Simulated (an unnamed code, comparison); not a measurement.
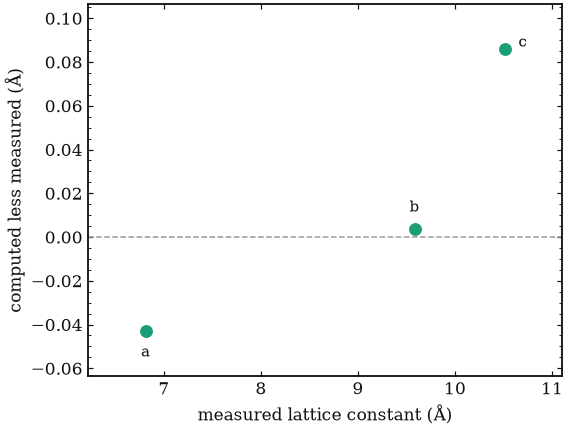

The figure shows the comparison of calculated and measured values of the lattice constant for Y₂Mo₄O₁₅ (monoclinic), space group P2_1/c (No. 14). The deviations are plotted against the measured values.

Calculation (unnamed code): density functional and related methods for the ideal system with static nuclei, beside a published experiment.

measurement temperature 293 K; method PBEsol; wave cutoff 420 eV; k mesh 4x4x4.

The measurement: single-crystal X-ray diffraction; bulk crystal.

How well does the calculation follow the measurement?

Answer. The mean deviation, computed less measured, is 0.02 Å and the mean absolute deviation 0.04 Å.

Which value is missed most?

Answer. The largest miss is that of c: 10.60 computed against 10.51 Å measured.

Notes kept with the whole set of runs made for this paper; some concern runs or levels that aren't shown here:
- Levels not marked +SOC leave out spin-orbit coupling, which matters for the bands of elements this heavy.
- Plain PBE (with or without D3, U or spin-orbit coupling) is not among the levels shown.

The computed values:

| value | computed lattice constant (Å) | measured |
| --- | --- | --- |
| a | 6.77 | 6.81 |
| b | 9.59 | 9.58 |
| c | 10.60 | 10.51 |

Run times: 3 of the runs behind this (unnamed code; inputs of 42 atoms) took 78 s to 28 min of wall time each, on 8 threads of Intel Xeon at 2.5 GHz (Skylake/Cascade Lake). For example: PBEsol single point, 78 s; PBEsol cell relaxation, 28 min. The times give a sense of scale, and aren't a controlled comparison. The hosts were shared with other jobs. The unnamed code was a development build.
